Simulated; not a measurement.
## Electronic structure of Zn8HO8 (cell with a defect) in real space

```
CELL_PARAMETERS angstrom
0.00000 0.00000 -5.29327
3.27949 -5.68024 0.00000
-6.55897 0.00000 0.00000
ATOMIC_POSITIONS crystal
Zn 0.50078 0.16528 0.33484
Zn 0.48485 0.66496 0.33426
Zn 0.50068 0.16516 0.83384
Zn 0.50077 0.66406 0.83385
Zn 0.99392 0.32702 0.16509
Zn 0.99392 0.83418 0.16490
Zn 0.99894 0.33145 0.66739
Zn 0.99378 0.83406 0.67241
O 0.61177 0.33603 0.16969
O 0.61167 0.82936 0.16973
O 0.62266 0.33141 0.66745
O 0.61167 0.82928 0.66314
O 0.12563 0.16821 0.34030
O 0.10594 0.66521 0.33413
O 0.12547 0.16798 0.83107
O 0.12559 0.65859 0.83086
H 0.87674 0.99818 0.00143
```

Spin-polarised.

Method: DFT PBE, scalar-relativistic, plane waves, PAW.

Core electrons are frozen (PAW), and the valence fields are smoothed inside the atomic spheres.

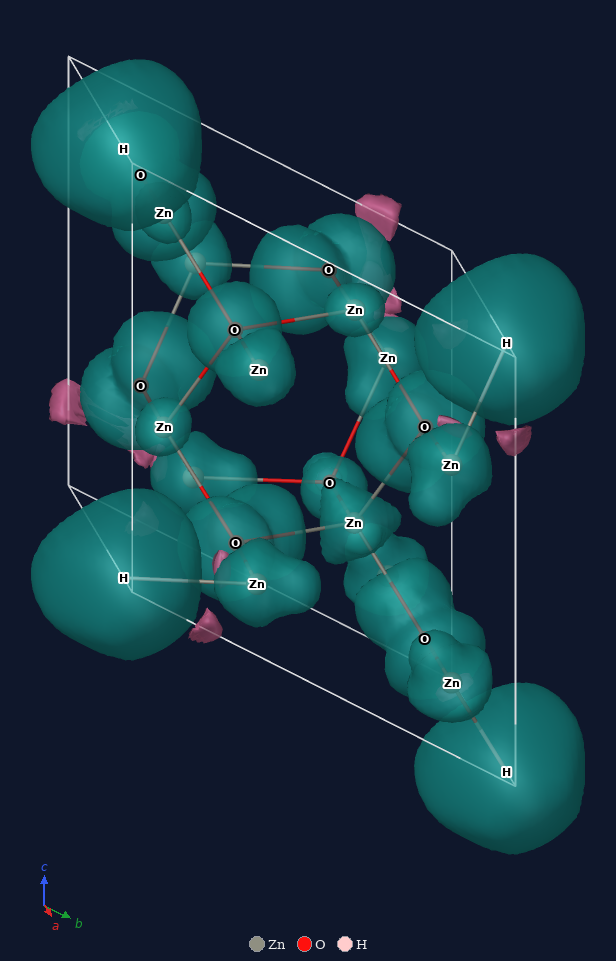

Figure 1. Isosurfaces of the magnetisation density (up minus down) at +0.003 (teal) and −0.003 e/Å³ (pink), seen at an oblique angle. Sticks mark near contacts.

> Where is the spin, and how is it ordered?

The largest spin moments sit on H: +0.4 μB in one cell of 17 atoms, with smaller moments on O (up to +0.07 μB): with much of the spin spread outside that site. The cell of the calculation (17 atoms) carries 0.9 μB of net spin moment.

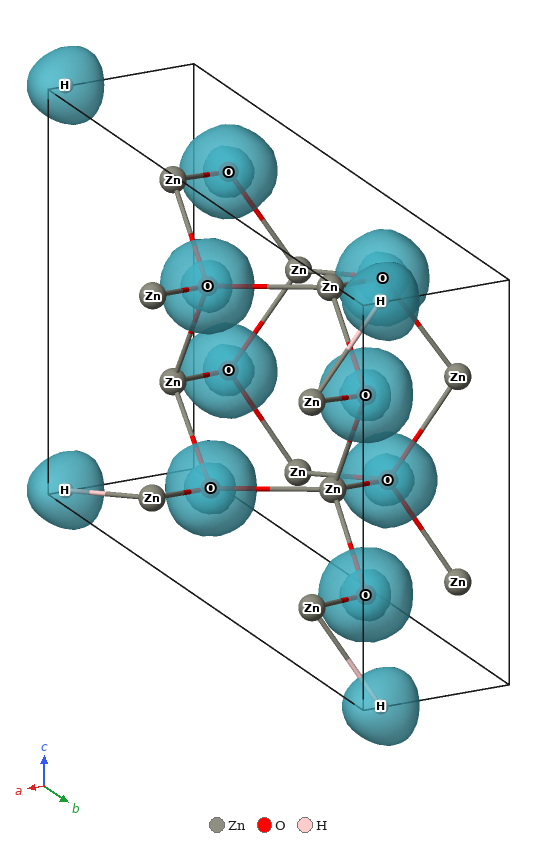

Figure 2. Isosurface of the electron localisation function at 0.75 (cyan), seen at an oblique angle. Core shells and regions of very low density are left out. Sticks mark near contacts.

> Where are the electrons localised?

The ELF exceeds this value in one region around a hydrogen nucleus and eight regions wrapped around O (the valence shell of each), counted in one cell of 17 atoms. Regions shared between cells count once. Along the contacts the grid gives the following. Zn–H (1.96 Å): the ELF climbs to about 1 towards the hydrogen. Zn–O (1.98 Å): the ELF peaks at about 0.85 in the valence shell of O, 0.6 Å from its nucleus, and is about 0.25 at the midpoint: no shared electron pair shows on this line.

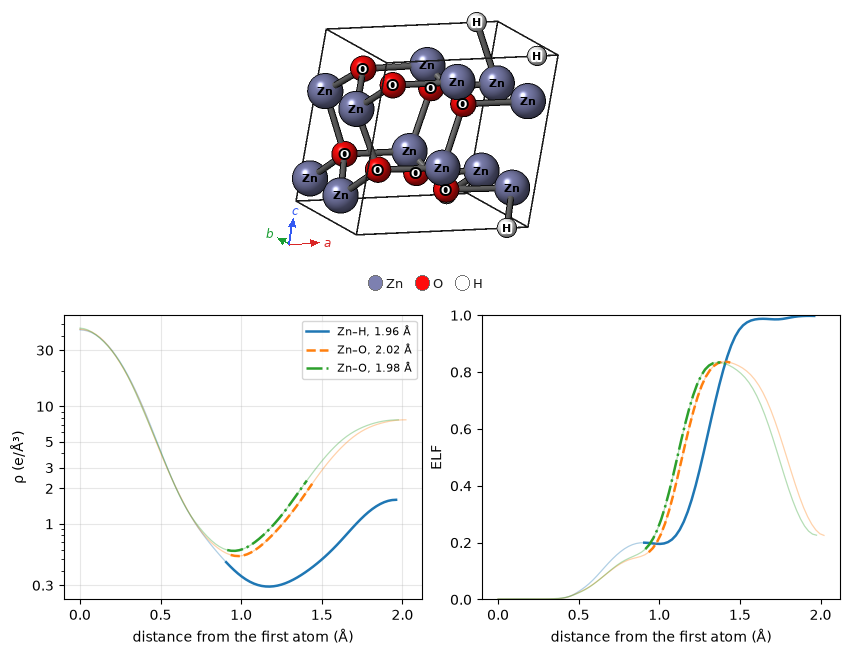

Figure 3. Valence charge density (pseudo) and electron localisation function along straight lines between neighbouring atoms. Thin, pale parts lie inside the atomic spheres. The structure is drawn too.

> What can be read from the curves?

Zn–H (1.96 Å): the density is about 0.38 e/Å³ at the midpoint; the ELF climbs to about 1 towards the hydrogen.
Zn–O (2.02 Å): ρ is about 0.54 e/Å³ halfway; the ELF peaks at about 0.85 in the valence shell of O, 0.6 Å from its nucleus, and is about 0.25 at the midpoint: no shared electron pair shows on this line.
Zn–O (1.98 Å): ρ at the midpoint is about 0.6 e/Å³; the ELF peaks at about 0.85 in the valence shell of O, 0.6 Å from its nucleus, and is about 0.25 at the midpoint: no shared electron pair shows on this line.

> Does the calculation give a band gap?

It is metallic or semimetallic at this level of theory: no gap opens.

Cost: the PBE relaxation behind this (17 atoms in its input) took 1.8 min of wall time on 2 threads of Intel Xeon 6975P-C (Granite Rapids), with a peak memory of 0.79 GiB. Command: `dft run input.yaml --threads 2 --pin off --max-ram 5120MiB --backend cpu --events-out ev --progress --plain --runs-dir out`. The host was shared, and the program was a development build.
